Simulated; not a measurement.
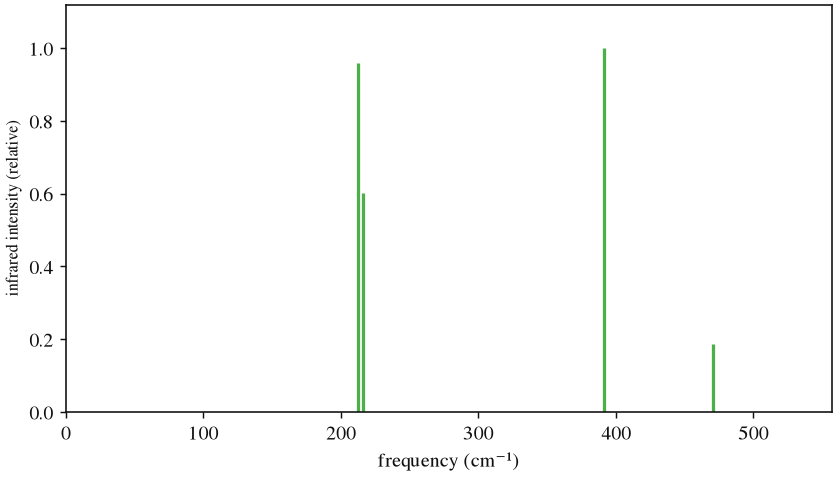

The plot gives the computed infrared spectrum of the zone-centre phonons for YOF, space group R-3m (No. 166). The spectrum is scaled to its strongest line. These are zero-field (TO) frequencies; inactive modes don't show.

Cell as given: a = 6.741 Å, b = 6.741 Å, c = 6.741 Å, α = 32.92°, β = 32.92°, γ = 32.92°; 6 atoms.

How it was computed, with an electronic-structure code: infrared-active and silent optical phonons at the zone centre of an insulator with atoms at rest in the given cell, intensity summed over the level, zero macroscopic field, imaginary frequencies are negative; PAW. Level: PBE, no spin polarisation.

- wave cutoff: 420 eV
- k mesh: 6×6×6
- occupations: fixed
- pressure: 0 GPa

This calculation gives: strongest infrared line 391.8 cm⁻¹ and highest clear line 470.4 cm⁻¹.

Now the level changes from PBE to LDA, and the cell is that level's own (12.48 against 13.41 Å³/atom). How do these quantities change?

The strongest infrared line rises from 391.8 to 431.0 cm⁻¹ (+10 %) and the highest clear line rises from 470.4 to 492.2 cm⁻¹ (+4.6 %).

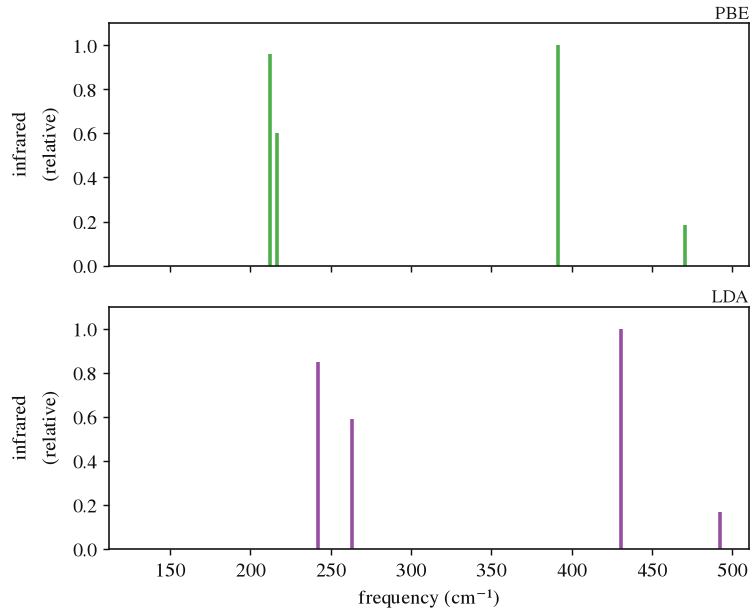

The two results together.

Wall times: LDA phonon run, 51 s; PBE phonon run, 62 s. They ran on 2 threads of AMD EPYC 9R45 (Zen 5). Launch command: `dft run input.yaml --threads 2 --pin off --max-ram 7168MiB --backend cpu --events-out ev --progress --plain --runs-dir out`. Each time covers all that its run computed. The hosts were shared with other jobs. The program was a development build.
